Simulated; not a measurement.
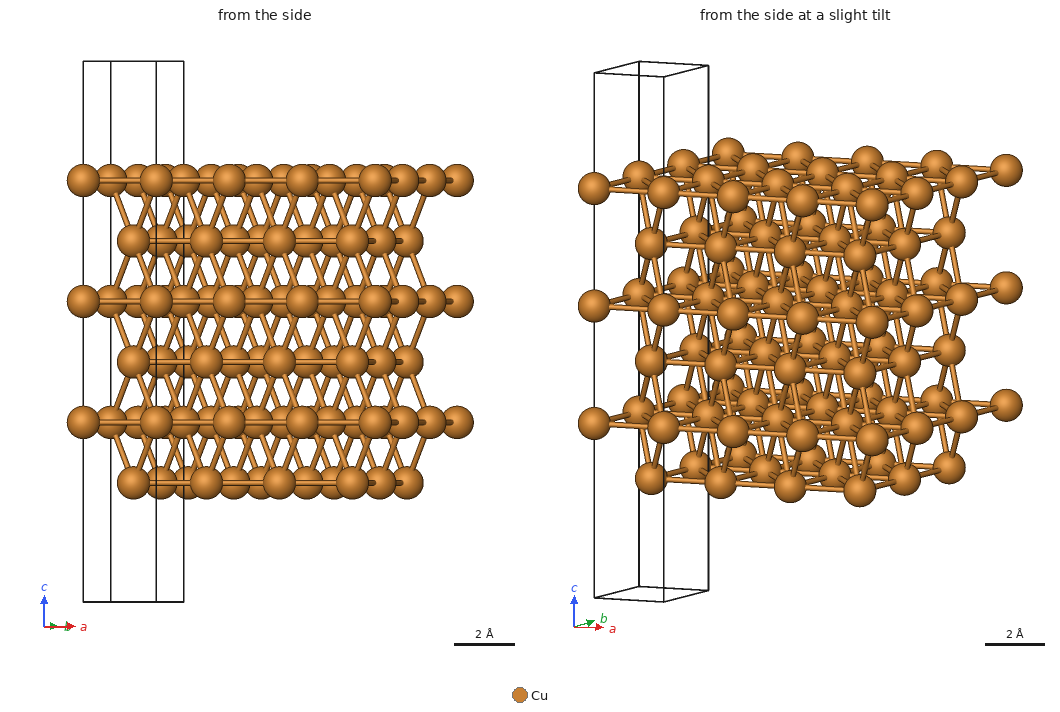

A ball-and-stick picture of a periodic slab, seen from the side and from the side at a slight tilt. The surface normal points up in side views; the box is the simulation cell. 4×3 cells are drawn in the plane, with atoms at the edges repeated.

The cell holds 6 Cu.

### How thick is it?

About 10 Å from the lowest to the highest atom, with about 8 Å of vacuum to the next image.

### How are the atomic planes stacked?

Six planes: Cu / Cu / Cu / Cu / Cu / Cu.

The cell started as a structure listed in the Materials Project. The crystal was then opened or pressed together across a cut. It was run through an electronic-structure code as a DFT input.

The r2SCAN single point behind this took 2.7 min (wall time) on 2 threads of Intel Xeon Platinum 8259CL (Skylake/Cascade Lake). Shared host; development build.
